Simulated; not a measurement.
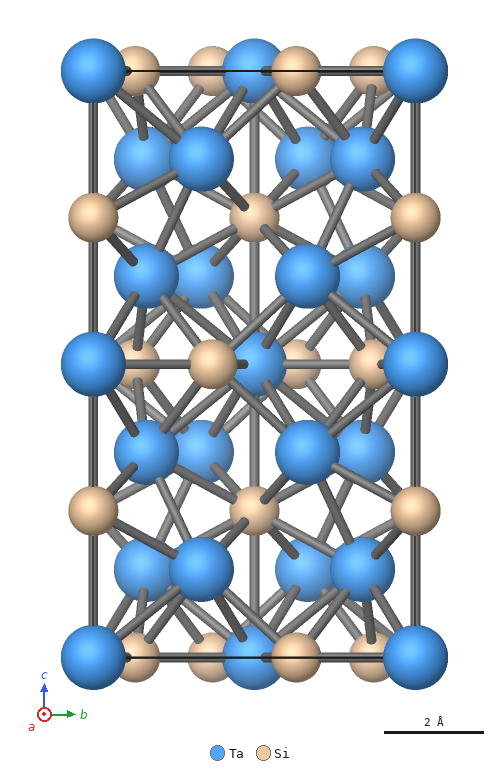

The crystal in a ball-and-stick representation, seen along the a axis. The outline marks the conventional unit cell.

The cell is given by a = 6.56 Å, b = 6.56 Å, c = 11.93 Å, α = 90.00°, β = 90.00°, γ = 90.00°.

The composition is Ta5Si3.

Which Bravais lattice does it have?

Body-centred tetragonal.

In how many dimensions do the bonds extend?

The bonds build a three-dimensional framework.

The structure comes from a structure as deposited in the Crystallography Open Database. The final geometry of a relaxation with DFT PBE, scalar-relativistic, plane waves, PAW is shown.

Run time: the PBE cell relaxation behind this took 4.7 min of wall time on one thread of Intel Xeon 6975P-C (Granite Rapids). Shared host; development build.
